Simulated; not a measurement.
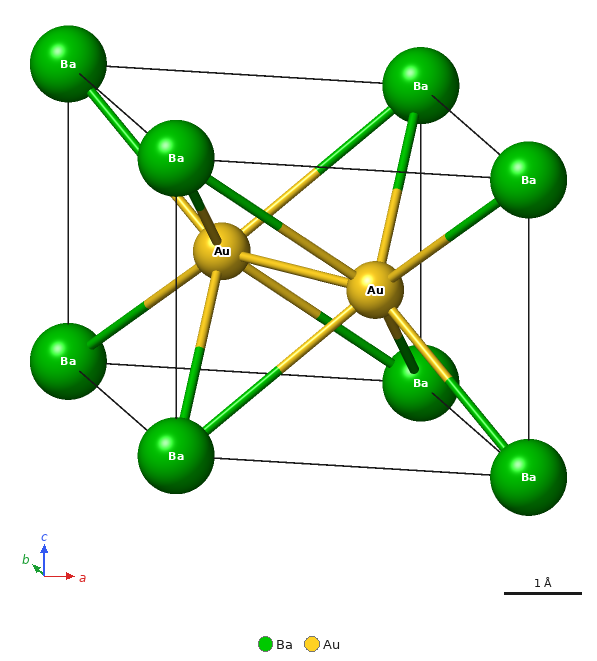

Normal modes of crystalline BaAu2, at the zone centre. A ball-and-stick model of the cell of the calculation, seen slightly off an axis.

The calculation used DFT LDA, scalar-relativistic, plane waves, PAW.

Input file:
```yaml
crystal:
  lattice:
    - [4.7288611346, 0.0, 0.0]
    - [-2.3644305673, 4.0953138735, 0.0]
    - [0.0, 0.0, 4.047872461]
  atoms:
    - { symbol: Ba, position: [0.0, 0.0, 0.0] }
    - { symbol: Au, position: [0.3333333333, 0.6666666667, 0.5] }
    - { symbol: Au, position: [0.6666666667, 0.3333333333, 0.5] }
basis:
  ecutwfc: 420
kpoints:
  mp_grid: { grid: [12, 12, 10] }
hamiltonian:
  xc: lda
scf:
  occupations: { method: fermi_dirac, width: 0.15 }
output:
  eigenvalues: true
phonons:
  method: dfpt
  eigenvectors: true
```

Run as
```bash
dft run input.yaml --threads 1 --pin off --max-ram 3072MiB --backend cpu --events-out ev --progress --plain --runs-dir out
```

The frequencies depend somewhat on the k-mesh and the smearing.

Q: Give the spectrum at this point.

A: The calculation's cell holds 3 atoms, so there are 6 optical modes, in 4 levels. The optical modes span B₁g + E₁u + A₂u + E₂g. No level is unstable.

```csv
level,symmetry,frequency (cm⁻¹),activity
1,B₁g,48,silent
2,E₁u,87,infrared-active
3,A₂u,90,infrared-active
4,E₂g,120,Raman-active
```

In this calculation the crystal has no gap, so free carriers would screen its infrared response.

The displacement patterns (one member of each degenerate set):

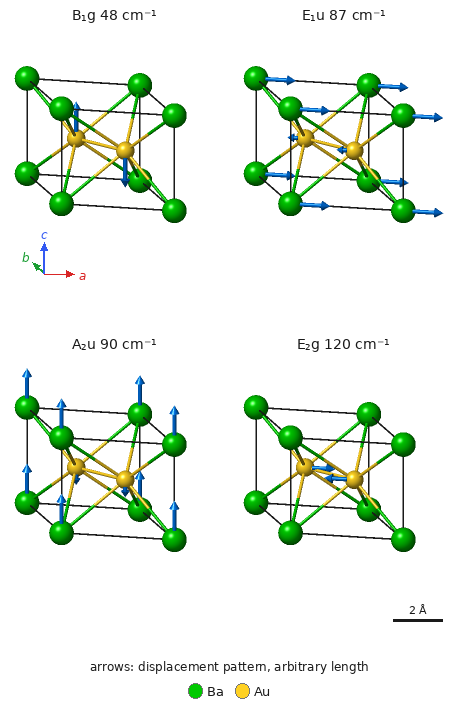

Timing: a run of the LDA phonon calculation behind this took 3.9 min of wall time on one thread of Arm Neoverse V2, with a peak memory of 1.7 GiB. The host was shared, so the time is rough. The program was a development build.
